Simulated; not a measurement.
# Sb (Im-3m): convergence with wavefunction cutoff

Aim: find how far wavefunction cutoff must go before the results for Sb settle, at PBE. This setting moves, with any that are tied to it; all else stays.

Everything below comes from runs of the program. Logs are shortened: lines on timing, memory, paths and dates and some standing lists are left out, and cuts for length are marked.

### 1 The crystal as given

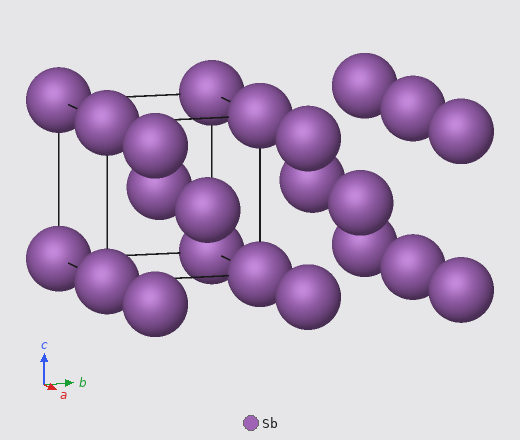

The structure, seen slightly off an axis (antimony purple).

This isn't the form of Sb at room conditions, which is rhombohedral.

### 2 With wavefunction cutoff 200 eV

Input file input.yaml:

```yaml
crystal:
  lattice:
    - [-1.8713408863, 1.8713408863, 1.8713408863]
    - [1.8713408863, -1.8713408863, 1.8713408863]
    - [1.8713408863, 1.8713408863, -1.8713408863]
  atoms:
    - { symbol: Sb, position: [0.0, 0.0, 0.0] }
hamiltonian:
  xc: pbe
  pseudopotentials: { kind: paw }
kpoints:
  mp_grid: { grid: [8, 8, 8] }
scf:
  occupations: { method: fermi_dirac, width: 0.1 }
output:
  forces: true
  stress: true
  eigenvalues: true
basis:
  ecutwfc: "200 eV"
```

Potentials or basis: built-in PAW.

Launch:

```
> dft run input.yaml --threads 2 --pin off --max-ram 5632MiB --backend cpu --events-out ev --progress --plain --runs-dir out
```

Wall time 0.31 s (2 threads of Arm Neoverse V1, shared host); peak memory 0.24 GiB.

Results:

* Free energy: -6474.0873 eV
* Pressure: 7.0 GPa
* Band gap on the k mesh: none (metal or under the smearing width)

### 3 With wavefunction cutoff 250 eV

input.yaml: that of step 2 with these lines changed.

```diff
@@ -19,2 +19,2 @@
 basis:
-  ecutwfc: "200 eV"
+  ecutwfc: "250 eV"
```

Potentials or basis: built-in PAW.

Launch:

```
> dft run input.yaml --threads 2 --pin off --max-ram 5632MiB --backend cpu --events-out ev --progress --plain --runs-dir out
```

Run time: 0.34 s. Hardware: 2 threads of Arm Neoverse V1, shared host; peak memory 0.24 GiB.

What came out:

```
Free energy            : -6483.1407 eV
Pressure               : 1.6 GPa
Band gap on the k mesh : none (metal or under the smearing width)
```

### 4 With wavefunction cutoff 300 eV

input.yaml: that of step 3 with these lines changed.

```diff
@@ -19,2 +19,2 @@
 basis:
-  ecutwfc: "250 eV"
+  ecutwfc: "300 eV"
```

Launch:

```
> dft run input.yaml --threads 2 --pin off --max-ram 5632MiB --backend cpu --events-out ev --progress --plain --runs-dir out
```

It took 0.36 s on 2 threads of Arm Neoverse V1, shared host; peak memory 0.24 GiB.

Results:

```
Free energy            : -6484.1434 eV
Pressure               : 2.3 GPa
Band gap on the k mesh : none (metal or under the smearing width)
```

### 5 With wavefunction cutoff 350 eV

input.yaml: that of step 4 with these lines changed.

```diff
@@ -19,2 +19,2 @@
 basis:
-  ecutwfc: "300 eV"
+  ecutwfc: "350 eV"
```

Launch:

```
> dft run input.yaml --threads 2 --pin off --max-ram 5632MiB --backend cpu --events-out ev --progress --plain --runs-dir out
```

It took 0.41 s on 2 threads of Arm Neoverse V1, shared host; peak memory 0.25 GiB.

What came out:

```yaml
Free_energy: -6484.2318 eV
Pressure: 2.4 GPa
Band_gap_on_the_k_mesh: none (metal or under the smearing width)
```

### 6 With wavefunction cutoff 400 eV

input.yaml: that of step 5 with these lines changed.

```diff
@@ -19,2 +19,2 @@
 basis:
-  ecutwfc: "350 eV"
+  ecutwfc: "400 eV"
```

Potentials or basis: built-in PAW.

Launch:

```
> dft run input.yaml --threads 2 --pin off --max-ram 5632MiB --backend cpu --events-out ev --progress --plain --runs-dir out
```

It took 0.45 s on 2 threads of Arm Neoverse V1, shared host; peak memory 0.25 GiB.

It converged, with:

- Free energy: -6484.2356 eV
- Pressure: 2.4 GPa
- Band gap on the k mesh: none (metal or under the smearing width)

### 7 With wavefunction cutoff 450 eV

input.yaml: that of step 6 with these lines changed.

```diff
@@ -19,2 +19,2 @@
 basis:
-  ecutwfc: "400 eV"
+  ecutwfc: "450 eV"
```

Launch:

```
> dft run input.yaml --threads 2 --pin off --max-ram 5632MiB --backend cpu --events-out ev --progress --plain --runs-dir out
```

Wall time 0.46 s (2 threads of Arm Neoverse V1, shared host); peak memory 0.26 GiB.

The run converged. Its results:

```
Free energy            : -6484.2368 eV
Pressure               : 2.4 GPa
Band gap on the k mesh : none (metal or under the smearing width)
```

### 8 With wavefunction cutoff 500 eV

input.yaml: that of step 7 with these lines changed.

```diff
@@ -19,2 +19,2 @@
 basis:
-  ecutwfc: "450 eV"
+  ecutwfc: "500 eV"
```

Launch:

```
> dft run input.yaml --threads 2 --pin off --max-ram 5632MiB --backend cpu --events-out ev --progress --plain --runs-dir out
```

Wall time 0.48 s (2 threads of Arm Neoverse V1, shared host); peak memory 0.26 GiB.

It converged, with:

| Item | Value |
| --- | --- |
| Free energy | -6484.2374 eV |
| Pressure | 2.4 GPa |
| Band gap on the k mesh | none (metal or under the smearing width) |

### 9 With wavefunction cutoff 600 eV

input.yaml: that of step 8 with these lines changed.

```diff
@@ -19,2 +19,2 @@
 basis:
-  ecutwfc: "500 eV"
+  ecutwfc: "600 eV"
```

Potentials or basis: built-in PAW.

Launch:

```
> dft run input.yaml --threads 2 --pin off --max-ram 5632MiB --backend cpu --events-out ev --progress --plain --runs-dir out
```

Run time: 0.59 s. Hardware: 2 threads of Arm Neoverse V1, shared host; peak memory 0.27 GiB.

It converged, with:

```
Free energy            : -6484.2376 eV
Pressure               : 2.4 GPa
Band gap on the k mesh : none (metal or under the smearing width)
```

### 10 With wavefunction cutoff 800 eV

input.yaml: that of step 9 with these lines changed.

```diff
@@ -19,2 +19,2 @@
 basis:
-  ecutwfc: "600 eV"
+  ecutwfc: "800 eV"
```

Potentials or basis: built-in PAW.

Launch:

```
> dft run input.yaml --threads 2 --pin off --max-ram 5632MiB --backend cpu --events-out ev --progress --plain --runs-dir out
```

What it wrote:

```text
Warning: RAYON_NUM_THREADS=2 ignored (pool sized by the plan → 2); use --threads N
Engine: dft, aarch64-unknown-linux-gnu
Pseudopotentials: kind: paw
Pseudopotential: Sb, paw, valence charge 15, recommended cutoff 420 eV (normal), Sb.paw
Functional definition: PBE
  parameter kappa = 0.804
  parameter beta = 0.06672455060314922
  exchange = pbe_x(kappa = kappa, mu = beta*pi^2/3)
  correlation = pbe_c(beta = beta)
Crystal: 1 atoms, lattice volume = 26.213 Å³
Basis set: ecut = 800 eV, 1409 PW (Γ), exchange–correlation on 60×60×60 points (8 copies of the dense FFT grid, shifted against one another)
Bands: 12, of which v1, the nominal top of the filled ones, is band 8 counted from 1 (7 counted from 0)
Symmetry: 48 space group operations
Space group: Im-3m (ITA 229), of the structure as read, at distance tolerance 3.0e-5 Å
k-points: 29 of 512
Non-local potential: Sb, projectors of the file, l = 0: 2, l = 1: 2, l = 2: 2, l = 3: 2
PAW form: soft (Blöchl's): semilocal exchange-correlation on the pseudo side does not see the compensation charge
PAW one-centre angular grid: Sb, 590 points (default); XC on 64 Gauss nodes
Initial density: superposition of atomic densities (neutral atoms: chi_scale 0, normalization atom), corrected by the library's trained network
Initial wavefunctions: pseudopotential atomic-orbital guess
Functional: x = pbe(κ = 0.804, μ = 0.2195149727645171), c = pbe(β = 0.06672455060314922)
SCF iter   1: F=—  HF=-6484.238055 eV  |F-HF|=—  |Δ(HF+E_count)|=         —  Δρ=8.74e-4  dr2=6.73e-5  ethr=1.77e-3  ⟨swp⟩=5.1  Hψ=2069  notcnv=0
preconditioner: auto → Kerker (q_TF=auto, 2.486 Å⁻¹)  [metal: Δε(μ)=0.176 eV  Ē_g=12.662 eV  σ=0.100 eV  W_gap=0.41  n_scr=12 (ndim 8)  ℏωp=16.2 eV  f_vac=0.000  D(μ)=0.56/eV (n_scr^D=0)]
SCF iter   2: F=—  HF=-6484.237606 eV  |F-HF|=—  |Δ(HF+E_count)|=   4.50e-4  Δρ=5.26e-4  dr2=3.65e-5  ethr=4.48e-7  ⟨swp⟩=2.7  Hψ=827  notcnv=0
SCF iter   3: F=—  HF=-6484.237629 eV  |F-HF|=—  |Δ(HF+E_count)|=   2.39e-5  Δρ=3.31e-4  dr2=1.49e-5  ethr=2.43e-7  ⟨swp⟩=2.0  Hψ=491  notcnv=0
SCF iter   4: F=—  HF=-6484.237648 eV  |F-HF|=—  |Δ(HF+E_count)|=   1.89e-5  Δρ=6.29e-5  dr2=3.92e-7  ethr=9.93e-8  ⟨swp⟩=2.2  Hψ=526  notcnv=0
iter 5 did not close the SCF: its close was put off for the readings that it lacked (scf_convergence_deferred on its scf_iter line)
SCF iter   5: F=-6484.237648 eV  HF=-6484.237648 eV  |F-HF|=6.96e-10  |Δ(HF+E_count)|=   4.15e-7  Δρ=4.26e-6  dr2=4.21e-9  ethr=2.62e-9  ⟨swp⟩=2.0  Hψ=561  notcnv=0
SCF iter   6: F=-6484.237648 eV  HF=-6484.237648 eV  |F-HF|=2.39e-9  |Δ(HF+E_count)|=   1.74e-9  Δρ=2.97e-6  dr2=2.00e-9  ethr=2.81e-11  ⟨swp⟩=2.7  Hψ=1275  notcnv=0
SCF 1 converged in 6 iterations: F = -6484.237648 eV  dr2 = 2.00e-9
SCF converged after 6 iterations
Free energy (F): -6484.237648 eV
Harris-Foulkes:  -6484.237648 eV  (|F-HF|=2.39e-9)
Internal energy: -6484.217588 eV  (E = F + TS)
E sigma→0 (E₀):  -6484.227618 eV
Entropy (-TS):   -0.020060 eV (-20.060 meV/atom)
Fermi energy:    12.019929 eV
--- Per-component energies (eV) ---
  E_band       = -138.275120
  E_kinetic    = 206.977047
  E_local      = -1411.502857  (includes V_loc(G=0)·N_el)
  E_nonlocal   = 361.741955
  E_hartree    = 647.177769
  E_xc         = -138.720145
  E_vxc        = -96.616817  (∫ρ·V_xc dr)
  E_paw        = -4574.707197  (= ΣΔE_a)
  E_vpaw       = -493.232204  (= ΣTr[D̂ρ^β])
  E_aug_tail   = -0.000000  (compensation charges beyond the density's cutoff)
  E_ewald      = -1575.184159
  E_smearing   = -0.020060  (= −TS)
  E_closure    = 0.000000  (closes the sum)
  Σ components = -6484.237648   (vs F -6484.237648, Δ=0.00e0)
--- Forces (eV/Å), atoms counted from 1 ---
  atom   1  Sb    -0.00000000     0.00000000     0.00000000
  max |Σ_I F_I| component: 2.18e-31 eV/Å
--- Stress (GPa, compression-positive) ---
        2.374203       0.000000      -0.000000
       -0.000000       2.374203      -0.000000
       -0.000000      -0.000000       2.374203
  P = ⅓ Tr σ = 2.3742 GPa (23.742 kbar)
--- Band table (eV; the first three rows and the last of 29) ---
  k-point 0: bands = ["-17.2380", "-17.2380", "-17.2380", "-17.1616", "-17.1616", "-1.0146", "17.7425", "17.7425", "17.7425", "23.4158", "23.4158", "23.4158"]
  k-point 1: bands = ["-17.2413", "-17.2317", "-17.2194", "-17.1655", "-17.1624", "-0.6788", "15.4890", "16.7772", "17.4504", "21.3476", "21.6439", "23.2271"]
  k-point 2: bands = ["-17.2493", "-17.2199", "-17.1743", "-17.1715", "-17.1644", "0.3176", "11.7042", "15.2534", "16.7523", "19.8090", "20.2736", "23.5451"]
  k-point 28: bands = ["-17.2415", "-17.2415", "-17.1214", "-17.1214", "-17.1214", "6.5707", "9.9877", "9.9877", "9.9877", "14.9779", "14.9779", "29.3306"]
```

Wall time 0.78 s (2 threads of Arm Neoverse V1, shared host); peak memory 0.29 GiB.

What came out:

```yaml
Free_energy: -6484.2376 eV
Pressure: 2.4 GPa
Band_gap_on_the_k_mesh: none (metal or under the smearing width)
```

### 11 Result

```tsv
wavefunction cutoff	energy less the tightest run, at zero smearing (meV/atom)	pressure (GPa)	SCF cycles	CPU time (s)	peak memory (GiB)
200 eV	10151.21	7.04	6	0.49	0.24
250 eV	1096.98	1.62	6	0.54	0.24
300 eV	94.22	2.28	6	0.58	0.24
350 eV	5.80	2.38	6	0.68	0.25
400 eV	2.00	2.38	6	0.76	0.25
450 eV	0.88	2.38	6	0.78	0.26
500 eV	0.21	2.38	6	0.81	0.26
600 eV	0.08	2.37	6	1	0.27
800 eV	0.00	2.37	6	1.4	0.29
```

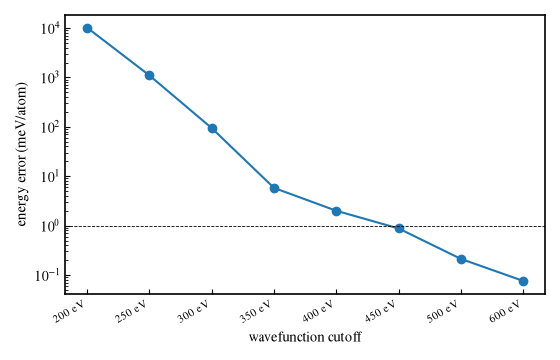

Size of the energy error against the tightest run, which is left out; errors under 0.01 meV/atom are drawn at 0.01, and the dashed line marks 1 meV/atom.

Against the tightest run, the energy stays within 1 meV/atom from 450 eV on; the pressure stays within 0.1 GPa from 300 eV on. The tightest run that finished is the yardstick and may itself not be fully converged.
